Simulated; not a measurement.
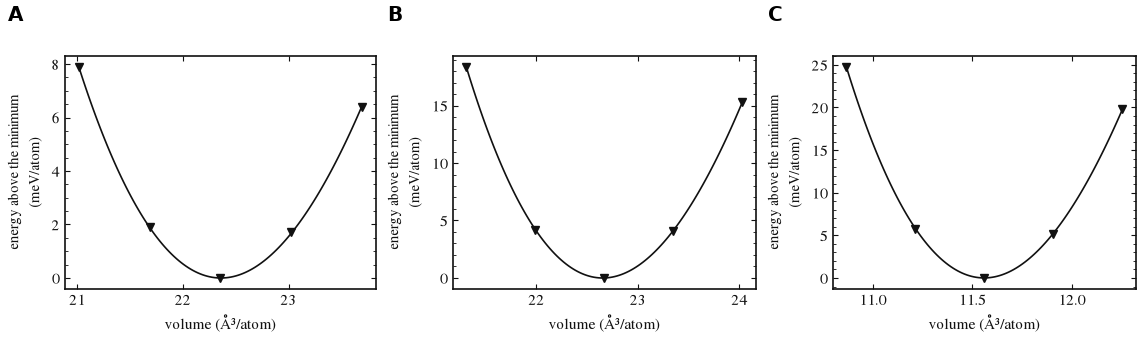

Each panel shows the energy above the minimum against volume for one of these solids: ScIn₃, Pm-3m (No. 221); SiS₂, I-42d (No. 122); ZnNi, P4/mmm (No. 123).

Calculation: third-order Birch-Murnaghan fit to density functional energies at scaled volumes of the given relaxed cell, shape and atoms relaxed at each volume (as far as symmetry leaves them free); energies count from the fitted minimum; plane waves with PAW datasets, Γ-centred k mesh. Level: r2SCAN, no spin polarisation.

Question: Which panel belongs to which solid?

Answer: A is SiS₂ (energy above the minimum from 0.0 meV/atom to 7.9 meV/atom, V0 22.36 Å³/atom, B0 28.3 GPa); B is ScIn₃ (energy above the minimum from 0.0 meV/atom to 18.4 meV/atom, V0 22.65 Å³/atom, B0 65.7 GPa); C is ZnNi (energy above the minimum from 0.0 meV/atom to 24.8 meV/atom, V0 11.56 Å³/atom, B0 170 GPa).

For ZnNi, limits of the calculation: no spin polarisation, a magnetic state may lie lower.

Run times: 15 of the runs behind this (inputs of 2 to 6 atoms) took 18 s to 3.3 min of wall time each (median 42 s), on 1 to 2 threads of Arm Neoverse V1 or Arm Neoverse V2. The hosts were shared with other jobs. The program was a development build.
